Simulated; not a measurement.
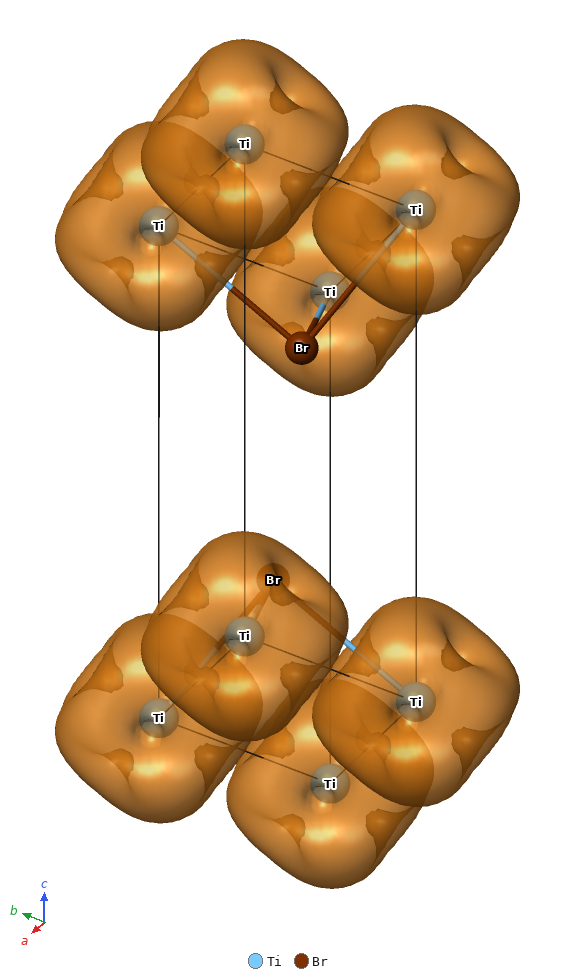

Figure. TiBr2. Isosurfaces of the spin density (up minus down) at +0.03 (orange) and −0.03 e/Å³ (purple), seen at an oblique angle. Sticks mark near contacts.

Space group P-3m1; a structure taken from a database or generated by program, which may or may not match a known phase; spin-polarised.

Computed with DFT PBE, scalar-relativistic, plane waves, PAW.

In a PAW calculation such maps are meaningful between the atoms, not at the nuclei.

Which atoms carry the moments, and with what signs?

Answer. The largest spin moments sit on Ti: +1.5 μB in one cell of 3 atoms: parallel main moments, as the calculation's own cell holds one site of this kind. The cell of the calculation (3 atoms) carries 2.0 μB of net spin moment. Only one sign reaches the isovalue.

Cost: the PBE cell relaxation behind this (3 atoms in its input) needed 48 s of wall time on one thread of Arm Neoverse V2, with a peak memory of 0.54 GiB. The host was shared with other jobs. The program was a development build.
